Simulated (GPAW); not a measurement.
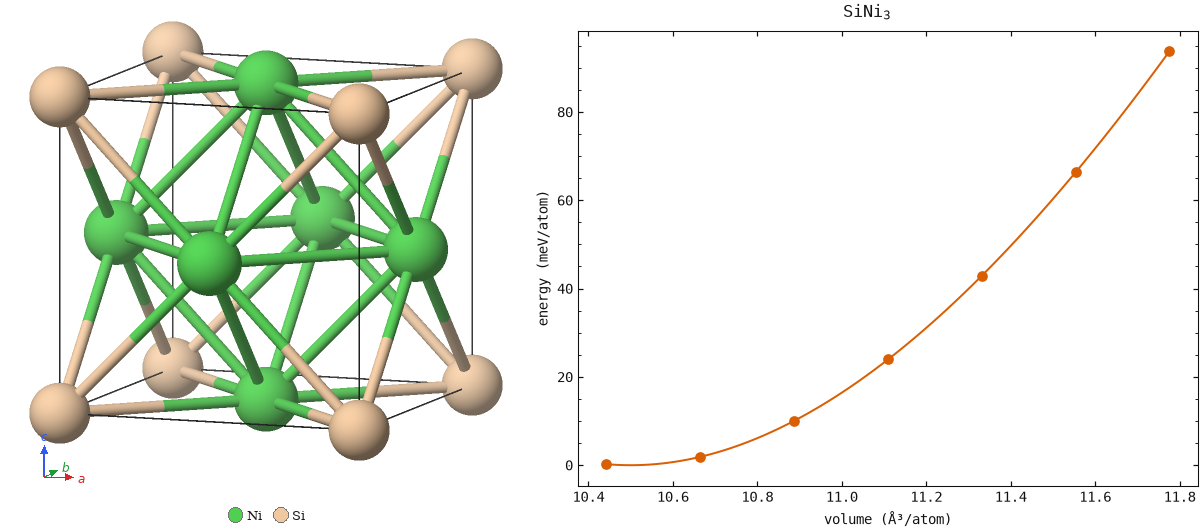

The plot gives the computed energy against volume for SiNi₃, space group Pm-3m (No. 221). The conventional cell is drawn beside the plot.

Starting cell:
```xyz
4
Lattice="3.5420 0.0000 0.0000 0.0000 3.5420 0.0000 0.0000 0.0000 3.5420" Properties=species:S:1:pos:R:3 pbc="T T T"
Ni    1.7710    1.7710    0.0000
Ni    1.7710    0.0000    1.7710
Ni    0.0000    1.7710    1.7710
Si    0.0000    0.0000    0.0000
```

Calculation (GPAW 26.7.0): PAW DFT in plane waves, on a grid or in atomic orbitals, collinear spins; energies at scaled volumes of the given cell, shape and fractions fixed, counted from the fit's minimum, third-order Birch-Murnaghan fit. Level: PBEsol, collinear spin.

```json
{"setting": "k mesh", "value": "6×6×6"}
{"setting": "occupations", "value": "Fermi–Dirac"}
{"setting": "smearing width", "value": "0.05 eV"}
{"setting": "potentials", "value": "PAW data sets made by gpaw setup for the functional"}
{"setting": "wave cutoff", "value": "600 eV"}
{"setting": "program settings", "value": "basis pw"}
```

This calculation gives: equilibrium volume 10.50 Å³/atom and bulk modulus 242 GPa.

Now Si is replaced by Al on all its sites, which gives AlNi₃ in the same structure. Predict the effect.

The equilibrium volume rises from 10.50 to 11.01 Å³/atom (+4.9 %) and the bulk modulus falls from 242 to 206 GPa (−15 %).

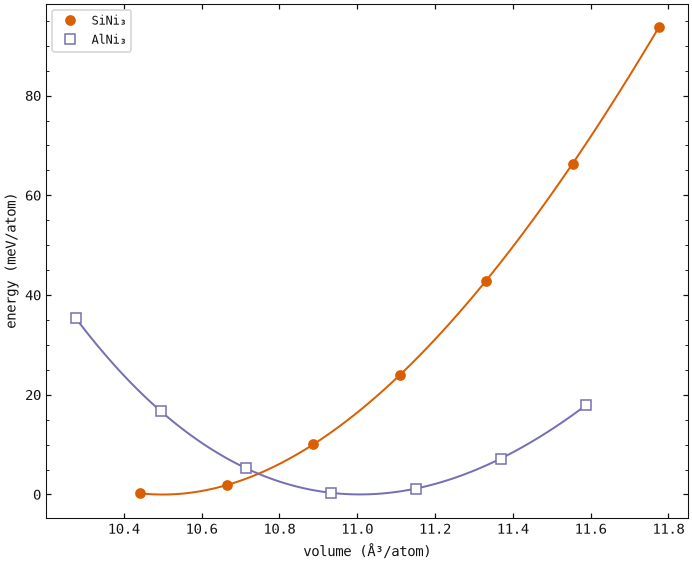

The two results together.

For both, limits of the calculation: nickel data set pressure off other codes.

V0 and the bulk modulus come from third-order Birch–Murnaghan fits.

Timing: of two timed runs behind this (PBEsol equation of state; inputs of 4 atoms), the shorter took 6.6 min of wall time and the longer 7 min, on one thread of Arm Neoverse V2. The hosts were shared with other jobs, which can slow a run.
